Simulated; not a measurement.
System: TiClO, space group Pmmn (No. 59).

Structure:
```xyz
6
Lattice="3.3610 0.0000 0.0000 0.0000 3.7860 0.0000 0.0000 0.0000 8.0450" Properties=species:S:1:pos:R:3 pbc="T T T"
Ti    0.0000    1.8930    7.0851
Ti    1.6805    0.0000    0.9599
Cl    1.6805    1.8930    5.3744
Cl    0.0000    0.0000    2.6706
O     0.0000    0.0000    7.5993
O     1.6805    1.8930    0.4457
```

One of the inputs:
```
crystal:
  lattice:
    - [3.361, 0.0, 0.0]
    - [0.0, 3.786, 0.0]
    - [0.0, 0.0, 8.045]
  atoms:
    - { symbol: Ti, position: [0.0, 0.5, 0.88068], spin: 2.5 }
    - { symbol: Ti, position: [0.5, 0.0, 0.11932], spin: 2.5 }
    - { symbol: Cl, position: [0.5, 0.5, 0.66804] }
    - { symbol: Cl, position: [0.0, 0.0, 0.33196] }
    - { symbol: O, position: [0.0, 0.0, 0.9446] }
    - { symbol: O, position: [0.5, 0.5, 0.0554] }
basis:
  ecutwfc: 420
kpoints:
  mp_grid: { grid: [10, 10, 6] }
hamiltonian:
  xc: pbe
scf:
  occupations: { method: gaussian, width: 0.1 }
  lower_state_search: "off"
output:
  forces: true
  stress: true
  eigenvalues: true
  populations: true
magnetization:
  spin_polarized: true
```

Command:
```bash
dft run input.yaml --threads 1 --pin off --max-ram 2560MiB --backend cpu --events-out ev --progress --plain --runs-dir out
```

How it was computed, with an electronic-structure code: several magnetic starts of one crystal ranked at fixed atoms, signs over the magnetic atoms (u up, d down); plane-wave DFT of a periodic cell. Level: PBE.

- cell charge: 0 e
- exact exchange fraction: 0
- potentials: PAW default
- wave cutoff: 420 eV
- k mesh: 10x10x6
- k shift: none
- occupation rule: Gaussian
- occupation width: 0.1 eV

Key: 1 = non-magnetic; 2 = ferromagnetic; 3 = parallel large; 4 = antiferromagnetic (signs ud); 5 = parallel small.

Describe the result: the energy above the lowest of each magnetic start.

Among these starts the lowest are no. 2, no. 3 and no. 5, which are equal within what the calculation resolves; the next, no. 4, is 3.2 meV/atom higher.

```json
{"magnetic start": "no. 1", "energy above the lowest (meV/atom)": "26.4", "largest site moment (μB)": "0.000", "final order": "non-magnetic"}
{"magnetic start": "no. 2", "energy above the lowest (meV/atom)": "0.0", "largest site moment (μB)": "0.647", "final order": "ferromagnetic"}
{"magnetic start": "no. 3", "energy above the lowest (meV/atom)": "0.0", "largest site moment (μB)": "0.647", "final order": "ferromagnetic"}
{"magnetic start": "no. 4", "energy above the lowest (meV/atom)": "3.2", "largest site moment (μB)": "0.601", "final order": "antiferromagnetic"}
{"magnetic start": "no. 5", "energy above the lowest (meV/atom)": "0.0", "largest site moment (μB)": "0.647", "final order": "ferromagnetic"}
```

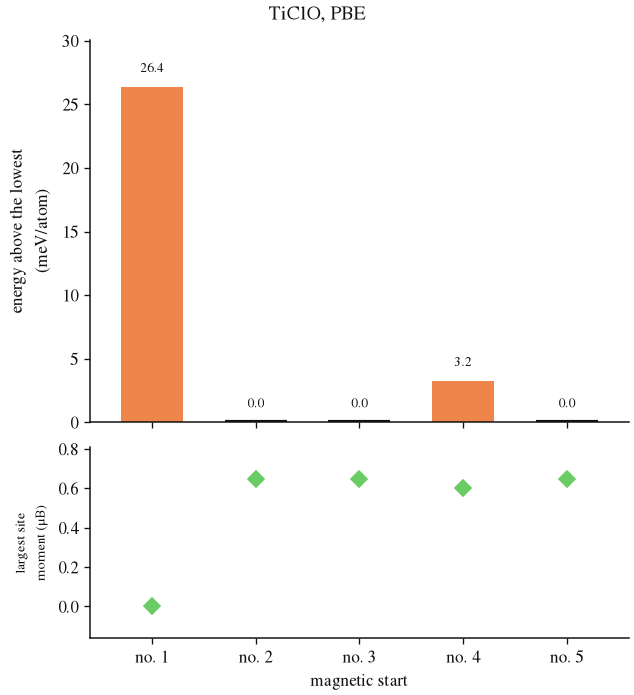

Timing: 5 timed runs behind this (PBE single point; inputs of 6 atoms) needed 28 s to 3.9 min of wall time each (median 94 s), on one thread of AMD EPYC 7R43 (Zen 3). The hosts were shared, and the program was a development build.
